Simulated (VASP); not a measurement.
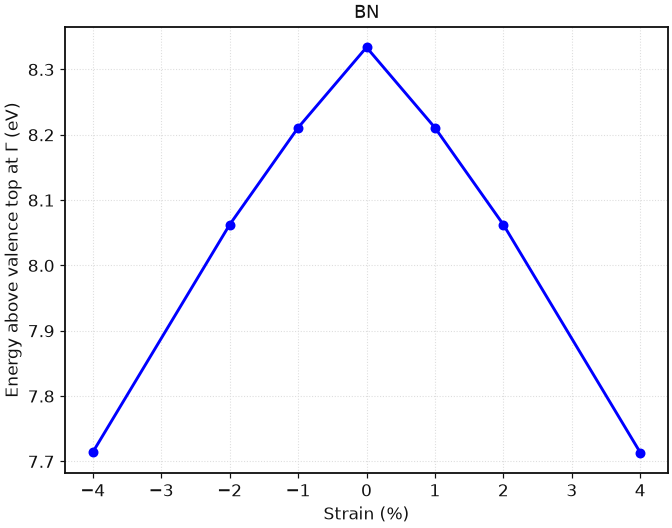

Lowest conduction level at Γ, counted from the valence-band top at Γ.

System: wurtzite BN, space group P6_3mc, 4 atoms in the cell; unstrained, a = 2.554 Å, c = 4.227 Å (hexagonal axes). The cell is sheared in the xy plane (tensor component εxy = 0.5 times the value listed). The atoms keep their fractional positions. Method: PBE, VASP PAW PBE potentials, release 64 (N, B), no spin polarisation, no spin-orbit coupling, 9×9×5 k mesh, 520 eV cutoff (VASP 6.6.1).

### How does this level move from −4 % to +4 %?

Γ goes from 7.71 through a maximum of 8.33 eV near 0 % to 7.71 eV.

The values:
```
strain  Γ (eV)  gap on the mesh (eV)
  −4 %    7.71                  5.08
  −2 %    8.06                  5.14
  −1 %    8.21                  5.17
   0 %    8.33                  5.20
  +1 %    8.21                  5.17
  +2 %    8.06                  5.14
  +4 %    7.71                  5.08
```

The smallest gap over all k points computed is 5.08, 5.14, 5.17, 5.20, 5.17, 5.14 and 5.08 eV in turn; it lies up to 3.14 eV under the lowest value plotted. The strain splits the twofold valence top at Γ, and levels count from its highest part. LDA, GGA and most meta-GGA functionals understate gaps. Most measured crystals of this composition in the Crystallography Open Database have another space group (No. 194).

Run times: 7 timed runs behind this (PBE single point; inputs of 4 atoms) took 5.2 to 18 s of wall time each (median 14 s), on one MPI rank of Intel Xeon 6975P-C (Granite Rapids). Launch command: `mpirun -np 1 vasp_std > vasp.out`. The hosts were shared with other jobs.
